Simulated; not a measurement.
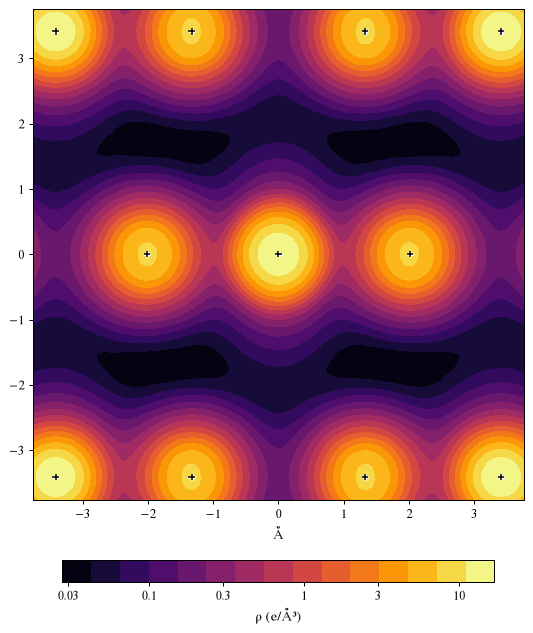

The valence charge density (pseudo) on a plane through atoms (crosses mark nuclei in the plane).

All numbers below come from DFT PBE, scalar-relativistic, plane waves, PAW.

Candidates:
A. BaTiO3, a = 3.97 Å, b = 5.78 Å, c = 5.83 Å, α = 90.00°, β = 90.00°, γ = 90.00°. Space group Amm2; a cell that goes back to a database of computed crystals (as listed there, or changed since), not necessarily the ambient phase; computed without spin polarisation.
B. VSn7O16 (cell with a defect), a = 6.83 Å, b = 6.83 Å, c = 8.08 Å, α = 115.00°, β = 115.00°, γ = 90.00°. Spin-polarised.
C. Hf8O17 (cell with a defect), a = 6.78 Å, b = 7.33 Å, c = 7.33 Å, α = 90.57°, β = 116.24°, γ = 116.24°. 

Which system is this?

Candidate B: VSn7O16 on the (001) plane of the calculation cell, which holds V, Sn and O. Sn–O (2.08 Å): ρ at the midpoint is about 0.63 e/Å³. V–O (2.02 Å): ρ is about 0.59 e/Å³ halfway.

Time and hardware: 3 timed runs behind this (inputs of 5 to 25 atoms) needed 20 s to 2 min of wall time each, on 8 threads of Arm Neoverse V1 or Arm Neoverse V2. The hosts were shared, and the program was a development build.
